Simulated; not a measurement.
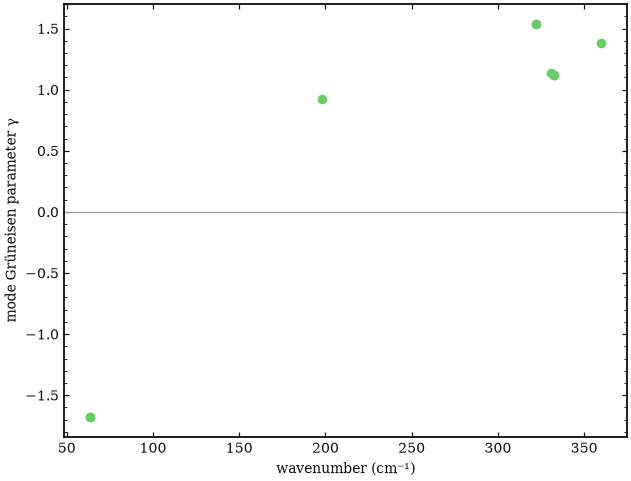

The plot gives the computed mode Grüneisen parameters against frequency for InGaP₂, space group R3m (No. 160).

Starting cell:
```yaml
crystal:
  lattice:
    - [1.98192, 1.14426, 6.50489]
    - [-1.98192, 1.14426, 6.50489]
    - [0.00000, -2.28852, 6.50489]
  atoms:
    - { symbol: In, position: [0.50077, 0.50077, 0.50077] }
    - { symbol: Ga, position: [0.00002, 0.00002, 0.00002] }
    - { symbol: P, position: [0.11931, 0.11931, 0.11931] }
    - { symbol: P, position: [0.62990, 0.62990, 0.62990] }
```

How it was computed, with an electronic-structure code: mode Grüneisen parameters, minus d ln(frequency) over d ln(volume), from cells at 0.98 and 1.02 times the rest volume with shape and atoms relaxed, modes matched by rank; plane waves with PAW datasets, Γ-centred k mesh. Level: LDA, no spin polarisation.

| setting | value |
| --- | --- |
| wave cutoff | 420 eV |
| k mesh | 12×12×12 |
| occupations | fixed |
| phonon method | linear response |
| q mesh | 1×1×1 |

### What range do the mode Grüneisen parameters cover, and does any mode soften under pressure?

They run from −1.68 to 1.54; 2 of the 9 modes have negative values and soften under compression.

Limits of the calculation: a crossing between the sampled k points may be missed; response not fully shown to be converged on the k mesh.

The computed values:

| at | frequency (cm⁻¹) | γ |
| --- | --- | --- |
| (0 0 0) | 63.4 | −1.68 |
| (0 0 0) | 63.4 | −1.68 |
| (0 0 0) | 198.0 | 0.92 |
| (0 0 0) | 321.8 | 1.54 |
| (0 0 0) | 321.8 | 1.54 |
| (0 0 0) | 330.8 | 1.14 |
| (0 0 0) | 332.3 | 1.12 |
| (0 0 0) | 332.3 | 1.12 |
| (0 0 0) | 360.0 | 1.38 |

Wall-clock times, where recorded: LDA fixed-volume relaxation (2 runs, 4 atoms), 29 to 33 s each on 2 threads of AMD EPYC 9R45 (Zen 5); LDA cell relaxation (4 atoms), 4.2 min on 2 threads of Intel Xeon at 2.5 GHz (Skylake/Cascade Lake); LDA phonon run (2 runs), 5.2 to 6 min each on 2 threads of AMD EPYC 9R45 (Zen 5). Each time covers all that its run computed. The hosts were shared, so the times are rough. The program was a development build.
